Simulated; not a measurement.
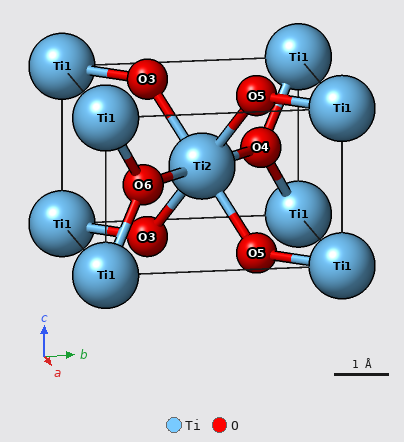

Fig. 1: The structure as given in the input (ball-and-stick view of the cell of the calculation, seen slightly off an axis; atoms are numbered from 1 in the order of the input). An atom can appear more than once, as a periodic image. Near neighbours in the periodic cell (some may lie outside the picture): Ti has 6 O at 1.96 to 1.97 Å; O has 3 Ti at 1.96 to 1.97 Å.

# Two runs on TiO2

System: TiO2 (P4₂/mnm, 6 atoms in the cell).
Method of run 1: DFT PBE, scalar-relativistic, plane waves, PAW, PAW set soft_1, no spin polarisation.

The structure derives from an entry of the Crystallography Open Database. Text and figures count atoms from 1; the logs count them from 0 in places.

### The input, run 1
```yaml
crystal:
  lattice:
    - [4.5351, 0.0, 0.0]
    - [0.0, 4.5351, 0.0]
    - [0.0, 0.0, 3.0429]
  atoms:
    - { symbol: Ti, position: [0.0, 0.0, 0.0] }
    - { symbol: Ti, position: [0.5, 0.5, 0.5] }
    - { symbol: O, position: [0.3050970583, 0.3050970583, 0.0] }
    - { symbol: O, position: [0.1949029417, 0.8050970583, 0.5] }
    - { symbol: O, position: [0.6949029417, 0.6949029417, 0.0] }
    - { symbol: O, position: [0.8050970583, 0.1949029417, 0.5] }
basis:
  ecutwfc: 520.0
kpoints:
  mp_grid: { grid: [6, 6, 10] }
hamiltonian:
  xc: pbe
  pseudopotentials: { kind: paw, paw: { folder: soft_1 } }
scf:
  occupations: { method: gaussian, width: 0.05 }
output:
  forces: true
  stress: true
  eigenvalues: true
```

Command:
```bash
dft run input.yaml --threads 2 --pin off --max-ram 4096MiB --backend cpu --events-out ev --progress --plain --runs-dir out
```

Hardware: 2 threads of Arm Neoverse N1, 98 GiB of memory available, shared host.

### Output, shortened to warnings, some set-up lines, iterations and results (run 1)
```
Basis set: ecut = 520 eV, 1679 PW (Γ), exchange–correlation on 72×72×48 points (8 copies of the dense FFT grid, shifted against one another)
Symmetry: 16 space group operations
k-points: 60 of 360
Initial density: superposition of atomic densities (chi_scale 0.1, normalization cell, long waves kept (reshape's long-wave potential 0.00 eV rms))
[...]
SCF iter   1: F=—  HF=-7277.450580 eV  |F-HF|=—  |Δ(HF+E_count)|=         —  Δρ=6.68e-2  dr2=2.71e0  ethr=3.10e-3  ⟨swp⟩=4.9  Hψ=6072  notcnv=0
SCF iter   2: F=—  HF=-7277.240245 eV  |F-HF|=—  |Δ(HF+E_count)|=   2.10e-1  Δρ=3.42e-2  dr2=6.74e-1  ethr=3.10e-3  ⟨swp⟩=2.9  Hψ=3423  notcnv=0  defer=97
SCF iter   3: F=—  HF=-7277.235763 eV  |F-HF|=—  |Δ(HF+E_count)|=   4.48e-3  Δρ=8.59e-3  dr2=4.92e-2  ethr=1.40e-3  ⟨swp⟩=3.0  Hψ=2926  notcnv=0  defer=97
SCF iter   4: F=—  HF=-7277.246823 eV  |F-HF|=—  |Δ(HF+E_count)|=   1.11e-2  Δρ=1.92e-3  dr2=2.76e-3  ethr=1.03e-4  ⟨swp⟩=2.0  Hψ=2928  notcnv=0  defer=97
SCF iter   5: F=—  HF=-7277.248671 eV  |F-HF|=—  |Δ(HF+E_count)|=   1.85e-3  Δρ=3.44e-4  dr2=7.30e-5  ethr=5.75e-6  ⟨swp⟩=2.0  Hψ=2428  notcnv=0  defer=37
SCF iter   6: F=—  HF=-7277.248840 eV  |F-HF|=—  |Δ(HF+E_count)|=   1.69e-4  Δρ=9.50e-5  dr2=6.13e-6  ethr=1.52e-7  ⟨swp⟩=2.2  Hψ=2769  notcnv=0  defer=37
SCF iter   7: F=—  HF=-7277.248846 eV  |F-HF|=—  |Δ(HF+E_count)|=   5.47e-6  Δρ=2.73e-5  dr2=4.67e-7  ethr=1.28e-8  ⟨swp⟩=2.1  Hψ=2580  notcnv=0  defer=37
SCF iter   8: F=-7277.248846 eV  HF=-7277.248846 eV  |F-HF|=1.48e-8  |Δ(HF+E_count)|=   4.50e-7  Δρ=6.11e-6  dr2=1.57e-8  ethr=2.08e-10  ⟨swp⟩=7.5  Hψ=7410  notcnv=0
SCF 1 converged in 8 iterations: F = -7277.248846 eV  dr2 = 1.57e-8
SCF converged after 8 iterations
Free energy (F): -7277.248846 eV
Harris-Foulkes:  -7277.248846 eV  (|F-HF|=1.48e-8)
Internal energy: -7277.248846 eV  (E = F + TS)
E sigma→0 (E₀):  -7277.248846 eV
Fermi energy:    10.046725 eV
--- Per-component energies (eV) ---
  E_band       = -394.669539
  E_kinetic    = 1231.100202
  E_local      = -3169.114462  (includes V_loc(G=0)·N_el)
  E_nonlocal   = 323.128557
  E_hartree    = 1195.618588
  E_xc         = -520.407493
  E_vxc        = -658.625383  (∫ρ·V_xc dr)
  E_paw        = -2729.878944  (= ΣΔE_a)
  E_vpaw       = -512.393403  (= ΣTr[D̂ρ^β])
  E_aug_tail   = 0.000874  (compensation charges beyond the density's cutoff)
  E_ewald      = -3607.696168
  E_smearing   = -0.000000  (= −TS)
  E_closure    = 0.000000  (closes the sum)
  Σ components = -7277.248846   (vs F -7277.248846, Δ=0.00e0)
--- Forces (eV/Å), atoms counted from 1 ---
  atom   1  Ti     0.00000000    -0.00000000     0.00000000
  atom   2  Ti     0.00000000     0.00000000     0.00000000
  atom   3  O     -0.05358501    -0.05358501     0.00000000
  atom   4  O      0.05358501    -0.05358501     0.00000000
  atom   5  O      0.05358501     0.05358501     0.00000000
  atom   6  O     -0.05358501     0.05358501     0.00000000
  max |Σ_I F_I| component: 6.94e-18 eV/Å
--- Stress (GPa, compression-positive) ---
        6.811009       0.000000       0.000000
        0.000000       6.811009       0.000000
        0.000000       0.000000      -4.449368
  P = ⅓ Tr σ = 3.0576 GPa (30.576 kbar)
```

Run 2 used a changed input.

### The two runs side by side

| quantity | run 1 | run 2 |
| --- | --- | --- |
| outcome | converged | converged |
| free energy per atom (eV) | −1212.8748 | −1212.8580 |
| gap on the mesh (eV) | 1.84 | 1.77 |
| pressure (GPa) | 3.06 | −3.44 |
| volume per atom (Å³) | 10.43 | 10.70 |
| largest force (eV/Å) | 0.076 | 0.015 |
| SCF iterations | 8 | 8 |
| irreducible k-points | 60 | 60 |
| plane waves at Γ | 1679 | 1751 |
| wall time (shared host) | 8.2 s | 8.2 s |

What was changed in the input?

The change (lines with − go, lines with + come):
```diff
-    - [0.0, 0.0, 3.0429]
+    - [0.0, 0.0, 3.1219]
```

With the same functional and potentials, run 2 lies 16.8 meV per atom higher. The gap on the mesh goes from 1.84 to 1.77 eV. The pressure goes from 3.06 to −3.44 GPa. The largest force goes from 0.076 to 0.015 eV/Å. The volume per atom goes from 10.43 to 10.70 Å³. The number of SCF iterations is the same. The plane waves at Γ go from 1679 to 1751.

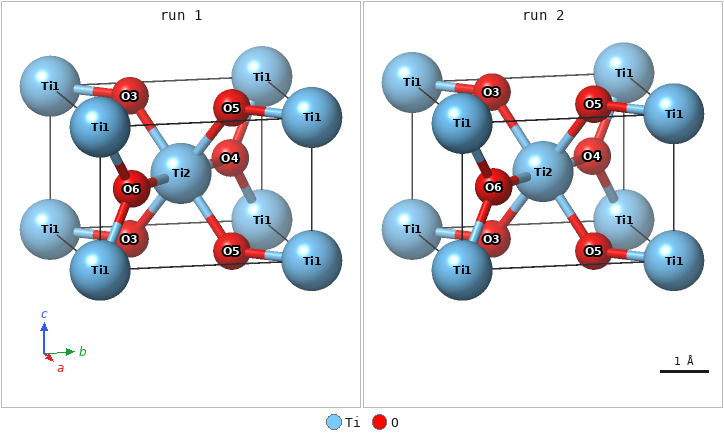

Fig. 2: The two input geometries at one scale (ball-and-stick view of the cell of the calculation, seen slightly off an axis). The atoms keep their places relative to the cell (all moves are under 0.005 Å). The drawn cell changes as follows: a = b stay at 4.535 Å, c 3.043 → 3.122 Å (+2.6 %); the volume changes by +2.6 %. Among the contacts that change: Ti1–O4 1.969 → 2.000 Å.

### Output, shortened to warnings, some set-up lines, iterations and results (run 2)
```
Basis set: ecut = 520 eV, 1751 PW (Γ), exchange–correlation on 72×72×48 points (8 copies of the dense FFT grid, shifted against one another)
Symmetry: 16 space group operations
k-points: 60 of 360
Initial density: superposition of atomic densities (chi_scale 0.1, normalization cell, long waves kept (reshape's long-wave potential 0.00 eV rms))
[...]
SCF iter   1: F=—  HF=-7277.274917 eV  |F-HF|=—  |Δ(HF+E_count)|=         —  Δρ=6.38e-2  dr2=2.57e0  ethr=3.10e-3  ⟨swp⟩=4.4  Hψ=6001  notcnv=0
SCF iter   2: F=—  HF=-7277.120966 eV  |F-HF|=—  |Δ(HF+E_count)|=   1.54e-1  Δρ=3.32e-2  dr2=6.43e-1  ethr=3.10e-3  ⟨swp⟩=3.0  Hψ=3462  notcnv=0  defer=97
SCF iter   3: F=—  HF=-7277.134947 eV  |F-HF|=—  |Δ(HF+E_count)|=   1.40e-2  Δρ=8.17e-3  dr2=4.60e-2  ethr=1.34e-3  ⟨swp⟩=3.0  Hψ=2906  notcnv=0  defer=97
SCF iter   4: F=—  HF=-7277.146404 eV  |F-HF|=—  |Δ(HF+E_count)|=   1.15e-2  Δρ=1.89e-3  dr2=2.73e-3  ethr=9.58e-5  ⟨swp⟩=2.0  Hψ=2912  notcnv=0  defer=97
SCF iter   5: F=—  HF=-7277.148178 eV  |F-HF|=—  |Δ(HF+E_count)|=   1.77e-3  Δρ=3.49e-4  dr2=7.71e-5  ethr=5.69e-6  ⟨swp⟩=2.0  Hψ=2437  notcnv=0  defer=37
SCF iter   6: F=—  HF=-7277.148275 eV  |F-HF|=—  |Δ(HF+E_count)|=   9.68e-5  Δρ=9.97e-5  dr2=7.45e-6  ethr=1.61e-7  ⟨swp⟩=2.3  Hψ=2787  notcnv=0  defer=37
SCF iter   7: F=—  HF=-7277.148280 eV  |F-HF|=—  |Δ(HF+E_count)|=   5.30e-6  Δρ=2.89e-5  dr2=5.49e-7  ethr=1.55e-8  ⟨swp⟩=2.1  Hψ=2566  notcnv=0  defer=37
SCF iter   8: F=-7277.148281 eV  HF=-7277.148281 eV  |F-HF|=2.25e-8  |Δ(HF+E_count)|=   5.21e-7  Δρ=6.89e-6  dr2=2.19e-8  ethr=2.08e-10  ⟨swp⟩=7.5  Hψ=7422  notcnv=0
SCF 1 converged in 8 iterations: F = -7277.148281 eV  dr2 = 2.19e-8
SCF converged after 8 iterations
Free energy (F): -7277.148281 eV
Harris-Foulkes:  -7277.148281 eV  (|F-HF|=2.25e-8)
Internal energy: -7277.148281 eV  (E = F + TS)
E sigma→0 (E₀):  -7277.148281 eV
Fermi energy:    9.672656 eV
--- Per-component energies (eV) ---
  E_band       = -410.596222
  E_kinetic    = 1226.941475
  E_local      = -3193.463939  (includes V_loc(G=0)·N_el)
  E_nonlocal   = 322.383639
  E_hartree    = 1200.897626
  E_xc         = -519.395332
  E_vxc        = -657.231571  (∫ρ·V_xc dr)
  E_paw        = -2728.931355  (= ΣΔE_a)
  E_vpaw       = -511.018434  (= ΣTr[D̂ρ^β])
  E_aug_tail   = 0.000774  (compensation charges beyond the density's cutoff)
  E_ewald      = -3585.581170
  E_smearing   = -0.000000  (= −TS)
  E_closure    = -0.000000  (closes the sum)
  Σ components = -7277.148281   (vs F -7277.148281, Δ=0.00e0)
--- Forces (eV/Å), atoms counted from 1 ---
  atom   1  Ti     0.00000000    -0.00000000     0.00000000
  atom   2  Ti     0.00000000     0.00000000     0.00000000
  atom   3  O     -0.01060952    -0.01060952     0.00000000
  atom   4  O      0.01060952    -0.01060952     0.00000000
  atom   5  O      0.01060952     0.01060952     0.00000000
  atom   6  O     -0.01060952     0.01060952     0.00000000
  max |Σ_I F_I| component: 8.67e-18 eV/Å
--- Stress (GPa, compression-positive) ---
        2.340405       0.000000       0.000000
        0.000000       2.340405       0.000000
        0.000000       0.000000     -15.014464
  P = ⅓ Tr σ = -3.4446 GPa (-34.446 kbar)
```
